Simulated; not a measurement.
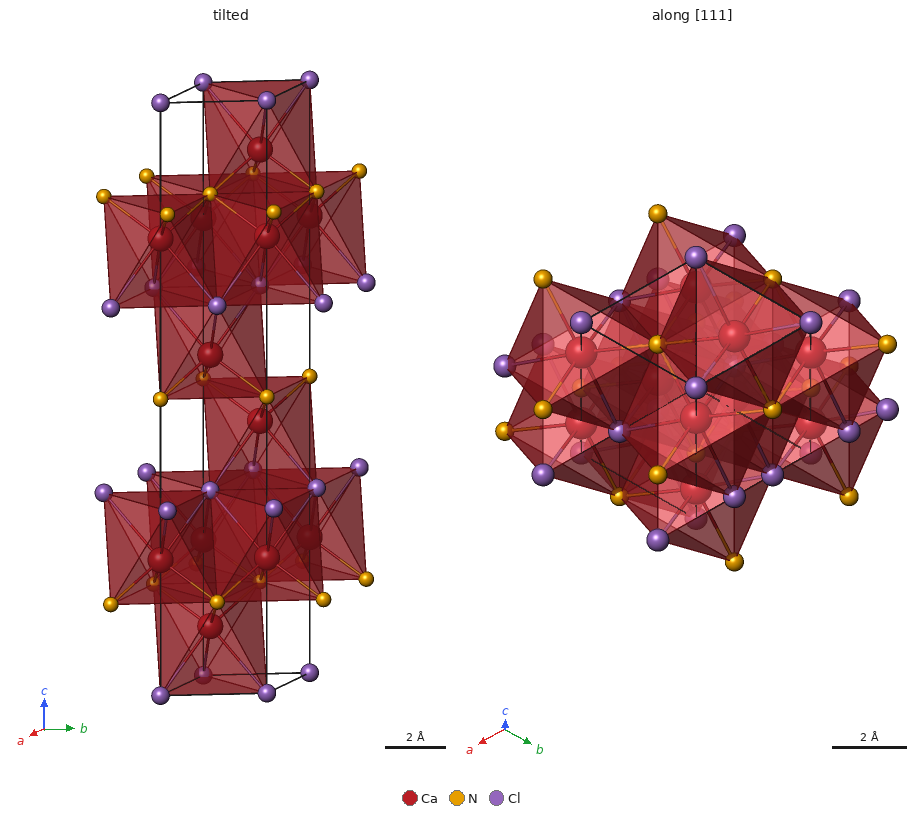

A polyhedral rendering, viewed slightly off an axis and along [111]. The conventional unit cell is outlined; an atom on or near a face, edge or corner is repeated at each equivalent position. Some atoms of the next cells are drawn as well.

- The solid is Ca$_{2}$NCl.
- The space group is R-3m (No. 166); the lattice is rhombohedral (trigonal R).
- Counting shared atoms by their share gives 6 Ca, 3 N, 3 Cl, or 12 atoms.
- Ca bonds to three N and three Cl in a distorted octahedral arrangement (about 2.4 Å to N, 3.0 Å to Cl). Each N is bonded to six Ca in a distorted octahedral arrangement at about 2.4 Å. Each Cl atom is coordinated by six Ca at about 3.0 Å.
- The bonds build a three-dimensional framework.

Source of the structure: a structure listed in the Materials Project. The cell was then strained or its atoms displaced on purpose. It went into a calculation with the program.

Timing: the PBE single point behind this (4 atoms in its input) needed 5.1 s (wall time) on one thread (processor not recorded). The program was a development build.
